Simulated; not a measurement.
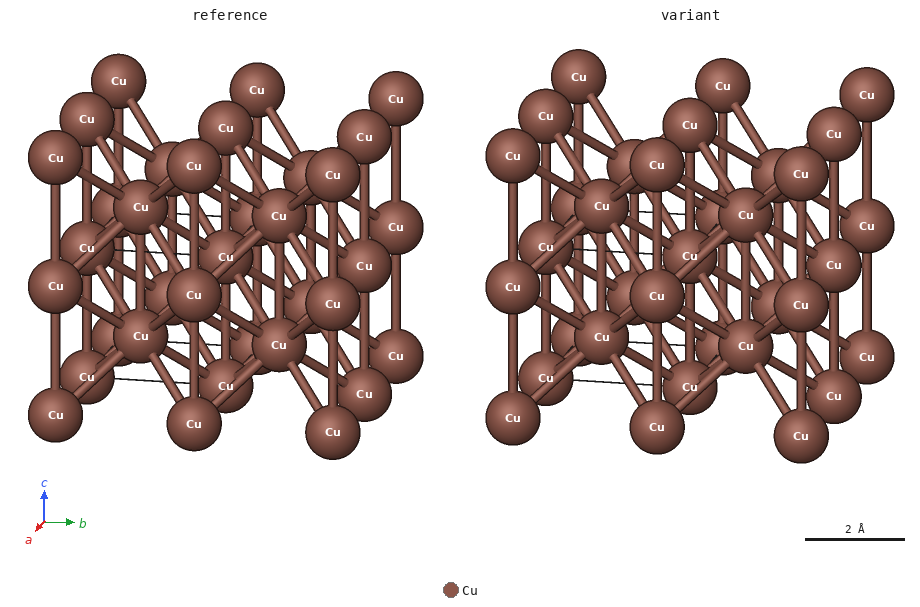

Left: solid Cu (set up in I4/mmm). Right: the same structure after one change, at the same scale. The picture is a ball-and-stick view of the conventional cell (2 times the calculation's cell), repeated 2 × 2 × 2 with one cell outlined, seen slightly off an axis. Lengths and directions refer to the drawn axes.

Level of theory: DFT PBEsol, scalar-relativistic, plane waves, PAW. (plane-wave cutoff 420 eV; k-point mesh 20 × 20 × 20; occupations gaussian; smearing width 0.1 eV; no spin polarisation)

Question: What was changed?

Answer: The volume is changed by +10.0 %. The cell's shape and the atoms are relaxed at that volume.

Question: How do the computed properties respond?

Answer: Energy change: +48.4 meV per atom. Pressure: 0.0 GPa before, −12.4 GPa after. Cell: a = b 2.890 → 3.004 Å (+4.0 %), c 2.720 → 2.769 Å (+1.8 %). Volume +10.0 %. No atom moves by more than 0.005 Å relative to the cell. Some distances before and after: Cu–Cu 2.455 → 2.536 Å, Cu–Cu 2.720 → 2.769 Å. The space group stays I4/mmm (No. 139).

Wall time of the runs: PBEsol fixed-volume relaxation, 12 s on one thread of AMD EPYC 9R45 (Zen 5); PBEsol cell relaxation, 20 s on one thread of Intel Xeon 6975P-C (Granite Rapids). This isn't a like-for-like benchmark. The hosts were shared with other jobs. The program was a development build.
